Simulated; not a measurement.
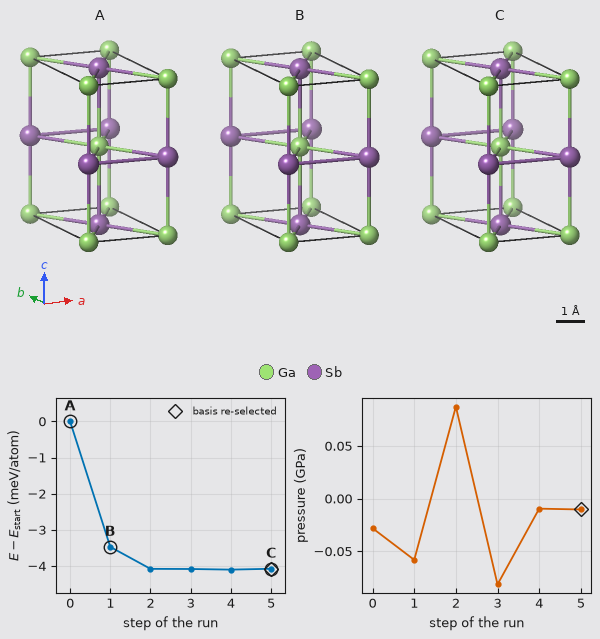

Frames of a relaxation of solid GaSb (set up in Immm), marked on the history of the run. A ball-and-stick model of the conventional cell (2 times the calculation's cell), seen slightly off an axis. Lengths and directions refer to the drawn axes.

These are results of DFT PBE, scalar-relativistic, plane waves, PAW, not measurements.

Input
```yaml
crystal:
  lattice:
    - [-1.55590105, 2.67500305, 2.89331293]
    - [1.55590105, -2.67500305, 2.89331293]
    - [1.55590105, 2.67500305, -2.89331293]
  atoms:
    - { symbol: Ga, position: [0.0, 0.0, 0.0] }
    - { symbol: Sb, position: [0.5, 0.5, 0.0] }
basis:
  ecutwfc: 420
kpoints:
  mp_grid: { grid: [20, 20, 20] }
hamiltonian:
  xc: pbe
scf:
  occupations: { method: gaussian, width: 0.1 }
output:
  forces: true
  stress: true
  eigenvalues: true
relax:
  adjacent_minimum: "off"
  f_tol: 0.01
  max_steps: 80
  cell: { stress_tol: 0.05 }
```

Launched with:
```bash
dft run input.yaml --threads 1 --pin off --max-ram 2560MiB --backend cpu --events-out ev --progress --plain --runs-dir out
```

Question: Describe the path.

Answer: The energy falls by 4.1 meV per atom in 4 accepted moves (5 points after the start). All forces vanish by symmetry, so only the cell relaxes. Pressure: −0.03 GPa at the start and −0.01 GPa at the end. At 1 point the geometry stayed and the basis and grid were re-selected for the new cell (energy shift of less than 0.05 meV per atom at most each time). The atoms keep their places relative to the cell (all moves are under 0.005 Å). The volume changes by −0.2 %, with a 3.112 → 3.190 Å (+2.5 %), b 5.350 → 5.226 Å (−2.3 %), c 5.787 → 5.767 Å (−0.3 %). Among the contacts that change: Sb2–Sb2 3.112 → 3.190 Å, Ga1–Sb2 3.095 → 3.061 Å, Ga1–Sb2 (another image) 2.893 → 2.884 Å. Among the angles between lasting bonds that change: Sb2–Ga1–Sb2 119.6° → 117.2°, Sb2–Ga1–Sb2 60.4° → 62.8°. The space group stays Immm (No. 71). Energy changes below include the shifts from bases selected anew. From step 0 to 1: energy −3.5 meV per atom. From step 1 to 5: volume −0.2 %, energy −0.6 meV per atom.

```tsv
step	E − E(0), meV/atom	pressure, GPa	volume, Å³/atom	note
0	0.00	-0.03	24.084	
1	-3.47	-0.06	24.073	
2	-4.08	0.09	23.995	
3	-4.08	-0.08	24.070	
4	-4.10	-0.01	24.037	
5	-4.07	-0.01	24.037	same geometry, new basis
```

Timing: the PBE cell relaxation behind this (2 atoms in its input) took 7.1 min on one thread of Intel Xeon at 2.7 GHz, with a peak memory of 1.1 GiB. The host was shared with other jobs. The program was a development build.
